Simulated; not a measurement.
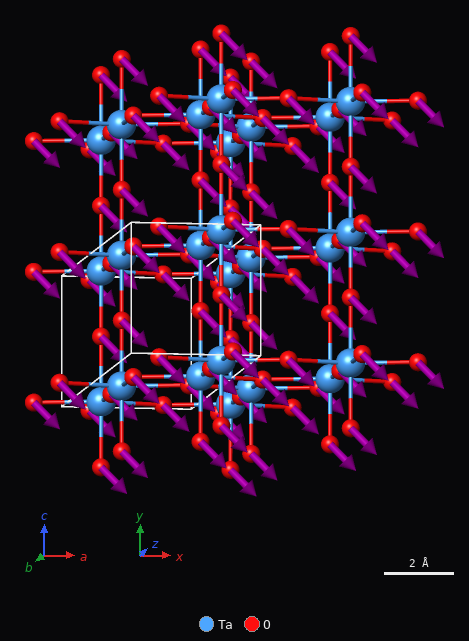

Crystalline Ta2O5 (P2/m): the whole O sublattice is shifted rigidly, along Cartesian [1 -1 0], all else fixed. The picture shows the reference cell. The purple arrows give the direction of positive displacement. The picture is a ball-and-stick view of the conventional cell (2 times the calculation's cell), repeated 2 × 1 × 2 with one cell outlined, seen along the b axis, with a slight tilt. Lengths and directions refer to the drawn axes.

Method: DFT r2SCAN, scalar-relativistic, plane waves, PAW. (plane-wave cutoff 500 eV; k-point mesh 6 × 6 × 4; occupations gaussian; smearing width 0.05 eV; no spin polarisation). Energies (free energies at the smearing named) are counted from the relaxed crystal.

```
Ta O
1.0
     3.83777    0.00000   -0.03034
     0.00000    3.85791    0.00000
    -1.86878    0.00000    6.53215
Ta O
2 5
Direct
  0.64567 0.00000 0.79142
  0.35433 0.00000 0.20858
  0.64929 0.50000 0.79890
  0.35071 0.50000 0.20110
  0.18506 0.00000 0.87023
  0.81494 0.00000 0.12977
  0.50000 0.00000 0.50000
```

> Give the energy at each point (the displacement: −0.1000, −0.0750, −0.0500, −0.0250, 0.0000, 0.0125, 0.0250, 0.0375, 0.0500, 0.0625, 0.0750, 0.0875, 0.1000 Å).

| displacement (Å) | energy change (meV/cell) |
| --- | --- |
| −0.1000 | 53.1 |
| −0.0750 | 27.6 |
| −0.0500 | 11.5 |
| −0.0250 | 2.8 |
| 0.0000 | 0.0 |
| 0.0125 | 0.7 |
| 0.0250 | 2.8 |
| 0.0375 | 6.3 |
| 0.0500 | 11.5 |
| 0.0625 | 18.5 |
| 0.0750 | 27.6 |
| 0.0875 | 39.0 |
| 0.1000 | 53.1 |

Points that are alike by symmetry were computed once.

Of the computed points the lowest is at the displacement 0.00 Å, 0.0 meV/cell. The end points stand at 53.1 meV/cell (−0.10 Å) and 53.1 meV/cell (0.10 Å). The curvature at zero is about 8.8 eV/Å² per cell. The well is symmetric. At the highest point the shortest interatomic distance is 1.86 Å, against 1.90 Å in the reference. The distortion takes the space group from P2/m to P1.

As a plot (hollow markers are points alike by symmetry):

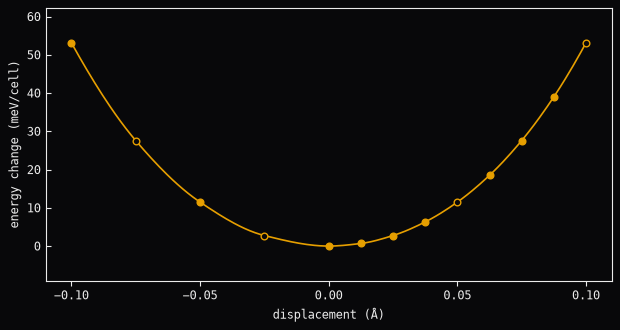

Run times: 9 of the runs behind this (r2SCAN single point; inputs of 7 atoms) took 9.2 to 33 s of wall time each (median 24 s), on 2 threads of Intel Xeon 6975P-C (Granite Rapids) or Intel Xeon Platinum 8259CL (Skylake/Cascade Lake). Launch command: `dft run input.yaml --threads 2 --pin off --max-ram 5120MiB --backend cpu --events-out ev --progress --plain --runs-dir out`. The hosts were shared, and the program was a development build.
